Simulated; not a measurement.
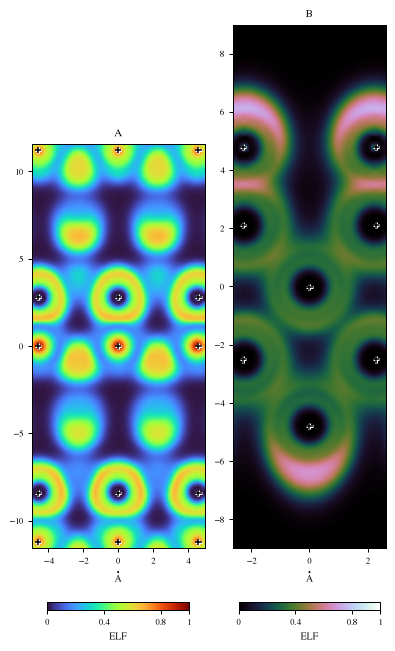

The ELF of 2 systems, each on a plane through atoms (crosses mark nuclei in the plane).

All numbers below come from an electronic-structure code, DFT PBEsol, scalar-relativistic, plane waves, PAW.

System 1: CdHgTe₂, the (010) plane of the conventional cell. Space group R3m; a cell that goes back to a database of computed crystals (as listed there, or changed since), not necessarily the ambient phase.

System 2: Sn₄Ge (slab), the (110) plane of the calculation cell, a cut from vacuum to vacuum. Relaxed with some atoms or directions held in place (force components of up to 0.3 eV/Å remain).

Question: Which map belongs to which system?

Answer: Panel A is system 1, CdHgTe₂: the plane holds Cd, Hg and Te. Cd–Te (2.81 Å): the ELF is about 0.50 at the midpoint. Panel B is system 2, Sn₄Ge: the plane holds Sn and Ge. Sn–Ge (2.67 Å): the ELF peaks at about 0.60 between the atoms.

Wall time of the runs: PBEsol relaxation (5 atoms), 1.7 min on one thread of Arm Neoverse V1; PBEsol cell relaxation (4 atoms), 10 min on one thread of Arm Neoverse V2. Each time covers all that its run computed. The hosts were shared, so the times are rough. The program was a development build.
